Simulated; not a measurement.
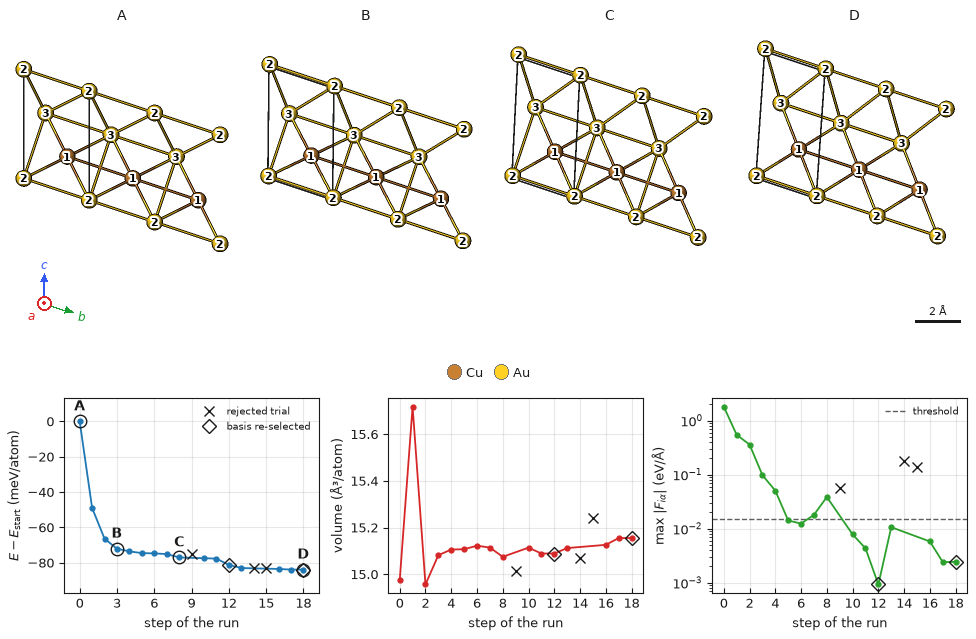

Frames of a relaxation of crystalline CuAu2 (set up in I4/mmm), marked on the history of the run. A ball-and-stick model of the cell of the calculation, repeated 1 × 3 × 1 with one cell outlined, seen along the a axis.

Case: 1 of 3 Au sites taken by Cu, cell and atoms relaxed.

Theory: DFT PBEsol, scalar-relativistic, plane waves, PAW.

Input
```yaml
crystal:
  lattice:
    - [0.0, 0.0, -3.105430596]
    - [-3.105430596, 0.0, 0.0]
    - [1.552715298, 4.6581458941, 1.552715298]
  atoms:
    - { symbol: Cu, position: [0.6666666667, 0.6666666667, 0.3333333333] }
    - { symbol: Au, position: [0.0, 0.0, 0.0] }
    - { symbol: Au, position: [0.3333333333, 0.3333333333, 0.6666666667] }
basis:
  ecutwfc: 420
kpoints:
  mp_grid: { grid: [14, 14, 14] }
hamiltonian:
  xc: pbesol
scf:
  occupations: { method: gaussian, width: 0.1 }
output:
  forces: true
  stress: true
  eigenvalues: true
relax:
  adjacent_minimum: "off"
  f_tol: 0.015
  max_steps: 60
  cell: { stress_tol: 0.15 }
```

Run as
```bash
dft run input.yaml --threads 1 --pin off --max-ram 2560MiB --backend cpu --events-out ev --progress --plain --runs-dir out
```

> What happens along the run?

After 13 accepted moves (18 points after the start) the energy has fallen by 83.8 meV per atom. The largest force component goes from 1.8 to 0.0024 eV/Å. Pressure: 4.95 GPa at the start and −0.03 GPa at the end. The line search rejected the trial steps at points 9, 14, 15 of the run, counted from 0. The SCF was repeated twice at an unchanged geometry on a basis and grid sized afresh for the cell, which shifted the energy by 3.5 meV per atom at most. The largest moves relative to the cell, 0.13 Å, are those of Au2 and Au3. Au3 goes along [−1 −1 −2]. Cu stays in place. The volume changes by +1.2 %, with a = b 3.105 → 2.862 Å (−7.8 %), c 5.150 → 5.908 Å (+14.7 %), α 107.5° → 104.0°, β 107.5° → 104.0°. Among the contacts that change: Au2–Au3 3.105 → 3.446 Å, Cu1–Cu1 3.105 → 2.862 Å, Au2–Au2 3.105 → 2.862 Å, Au2–Au3 (another image) 2.689 → 2.920 Å. The space group stays I4/mmm (No. 139). Energy changes below include the shifts from bases selected anew. From step 0 to 3: Au atoms move most (0.11 Å), volume +0.7 %, energy −72.0 meV per atom. From step 3 to 8: energy −4.9 meV per atom. From step 8 to 18: volume +0.5 %, energy −6.9 meV per atom.

| step | E − E(0), meV/atom | largest force component, eV/Å | pressure, GPa | volume, Å³/atom | note |
| --- | --- | --- | --- | --- | --- |
| 0 | 0.00 | 1.8121 | 4.95 | 14.974 |  |
| 1 | -48.95 | 0.5455 | -4.79 | 15.718 |  |
| 2 | -66.36 | 0.3605 | 2.48 | 14.957 |  |
| 3 | -72.00 | 0.0979 | 0.64 | 15.082 |  |
| 4 | -73.51 | 0.0505 | 0.30 | 15.106 |  |
| 5 | -74.49 | 0.0142 | 0.22 | 15.108 |  |
| 6 | -74.66 | 0.0124 | 0.03 | 15.123 |  |
| 7 | -75.03 | 0.0181 | 0.10 | 15.115 |  |
| 8 | -76.94 | 0.0385 | 0.36 | 15.075 |  |
| 9 | -75.10 | 0.0575 | 0.58 | 15.013 | rejected |
| 10 | -77.38 | 0.0079 | -0.18 | 15.114 |  |
| 11 | -77.62 | 0.0043 | 0.02 | 15.089 |  |
| 12 | -81.16 | 0.0009 | 0.55 | 15.089 | same geometry, new basis |
| 13 | -82.93 | 0.0107 | 0.36 | 15.112 |  |
| 14 | -82.66 | 0.1815 | 0.99 | 15.070 | rejected |
| 15 | -82.80 | 0.1365 | -0.96 | 15.243 | rejected |
| 16 | -83.47 | 0.0058 | 0.24 | 15.126 |  |
| 17 | -83.83 | 0.0024 | -0.02 | 15.155 |  |
| 18 | -83.84 | 0.0024 | -0.03 | 15.155 | same geometry, new basis |

The PBEsol cell relaxation behind this (3 atoms in its input) took 5.2 min on one thread of Intel Xeon Platinum 8488C (Sapphire Rapids), with a peak memory of 0.6 GiB. The host was shared, and the program was a development build.
